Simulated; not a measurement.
The structure in question:

```xyz
29
Lattice="0.0000 7.6098 7.6098 7.6098 0.0000 7.6098 7.6098 7.6098 0.0000" Properties=species:S:1:pos:R:3 pbc="T T T"
Ba    7.6098    3.2399    7.6098
Ba   11.9796    7.6098    7.6098
Ba    7.6098    7.6098    3.2399
Ba    3.2399    7.6098    7.6098
Ba    7.6098    7.6098   11.9796
Ba    7.6098   11.9796    7.6098
Mg    9.4763    9.4763    9.4763
Mg    4.9198    2.6899    4.9198
Mg    7.6098    3.8049    3.8049
Mg    7.6098    7.6098    7.6098
Mg   12.5296   12.5296   12.5296
Mg   10.2997   10.2997   12.5296
Mg    4.9198    4.9198    2.6899
Mg    5.7433    5.7433    9.4763
Mg    9.4763    5.7433    9.4763
Mg   11.4146   11.4146    7.6098
Mg    9.4763    5.7433    5.7433
Mg    5.7433    9.4763    9.4763
Mg   10.2997   12.5296   10.2997
Mg    2.6899    2.6899    2.6899
Mg    2.6899    4.9198    4.9198
Mg    3.8049    7.6098    3.8049
Mg    5.7433    9.4763    5.7433
Mg    5.7433    5.7433    5.7433
Mg    9.4763    9.4763    5.7433
Mg    7.6098   11.4146    3.8049
Mg   12.5296   10.2997   10.2997
Mg   11.4146    7.6098    3.8049
Mg    3.8049    3.8049    0.0000
```

Summarise the structure in words.

The stoichiometry is Ba6Mg23. Space group: Fm-3m (No. 225). Lattice: face-centred cubic. Atoms per cell: 29 (6 Ba, 23 Mg). Around each Ba lie twelve Mg at 3.64 to 3.85 Å. Coordination numbers (contacts within bonding distance): Mg 8 to 12 (mean 11.1). The bonds build a three-dimensional framework.

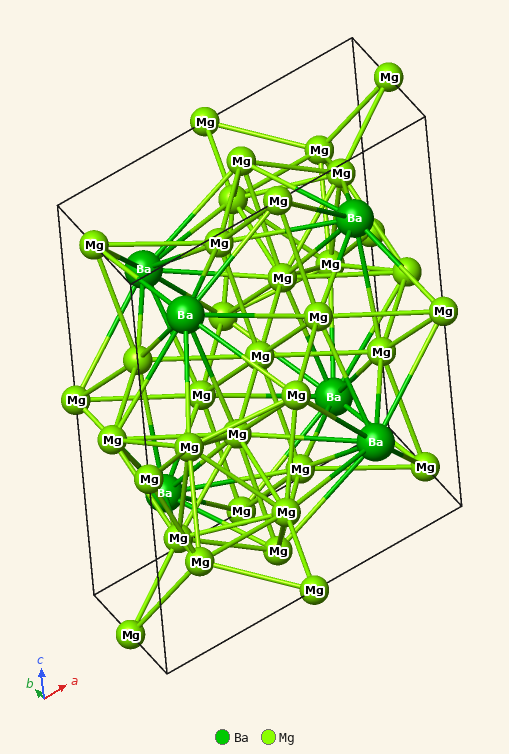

Ball-and-stick representation of a periodic structure, projected slightly off an axis. Atoms at the boundary of the unit cell (the box) are drawn once for each face, edge or corner they touch.

It derives from a structure listed in the Materials Project. Atoms and cell were optimised with DFT PBE, scalar-relativistic, plane waves, PAW.

The PBE cell relaxation behind this (29 atoms in its input) took 6.2 min of wall time on one thread of Arm Neoverse V2, with a peak memory of 1.6 GiB. The command was `dft run input.yaml --threads 1 --pin off --max-ram 2560MiB --backend cpu --events-out ev --progress --plain --runs-dir out`. The host was shared, so the time is rough. The program was a development build.
